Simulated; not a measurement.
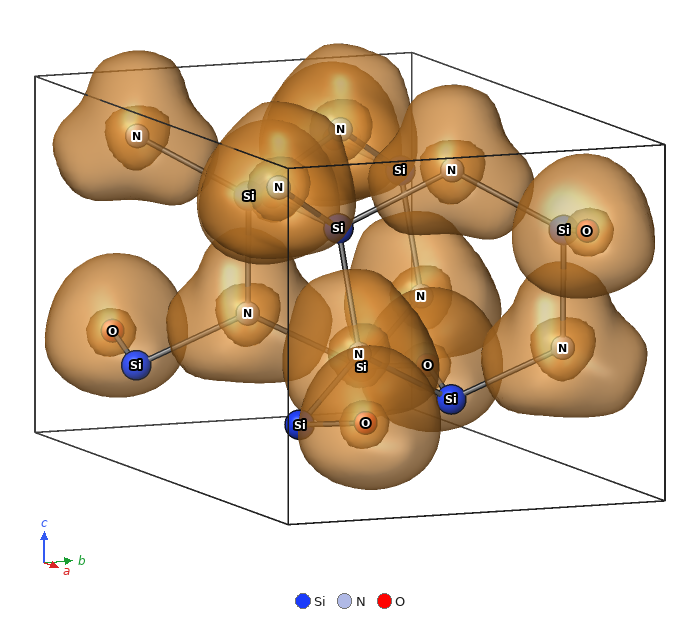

Figure 1: Si$_{2}$N$_{2}$O. Isosurface of the ELF at 0.65 (orange), seen slightly off an axis. Only the valence region is drawn (cores and ρ < 0.01 e/Å³ removed). Sticks mark near contacts.

Space group Cmc2₁.

Method: DFT, PBE, plane-wave PAW, default files, scalar-relativistic, frozen cores.

```
Si N O
1.0
     8.98571    0.00000    0.00000
     0.00000   -5.56528    0.00000
     0.00000    0.00000   -4.91281
Si N O
8 8 4
Direct
  0.17735 0.85037 0.72470
  0.67735 0.35037 0.72470
  0.32265 0.64963 0.22470
  0.82265 0.14963 0.22470
  0.32265 0.35037 0.72470
  0.82265 0.85037 0.72470
  0.17735 0.14963 0.22470
  0.67735 0.64963 0.22470
  0.22073 0.87687 0.38132
  0.72073 0.37687 0.38132
  0.27927 0.62313 0.88132
  0.77927 0.12313 0.88132
  0.27927 0.37687 0.38132
  0.77927 0.87687 0.38132
  0.22073 0.12313 0.88132
  0.72073 0.62313 0.88132
  0.00000 0.79416 0.77195
  0.50000 0.29416 0.77195
  0.00000 0.20584 0.27195
  0.50000 0.70584 0.27195
```

**Describe the localisation domains.**

The surface consists of eight regions on N in which the atom's valence shell and bonds are merged and four regions on O in which the atom's valence shell and bonds are merged, counted in one cell of 20 atoms. Regions shared between cells count once. Profiles from the grid: Si–O (1.64 Å): the ELF peaks at about 0.85 between the atoms (a polar covalent bond). Si–N (1.74 Å): the ELF peaks at about 0.90 between the atoms; a shared but strongly polarised pair.

**Metal or insulator at this level of theory?**

It is gapped, with a Kohn–Sham gap of 4.8 eV on the k-point mesh (the band edges may lie off the mesh, which would make the gap smaller).

Cost: the run behind this (10 atoms in its input) took 19 s (wall time) on 4 threads of Intel Xeon 6975P-C (Granite Rapids), with a peak memory of 0.6 GiB. Command: `dft run input.yaml --threads 4 --pin off --max-ram 8192MiB --backend cpu --events-out ev --progress --plain --runs-dir out`. The host was shared with other jobs. The program was a development build.
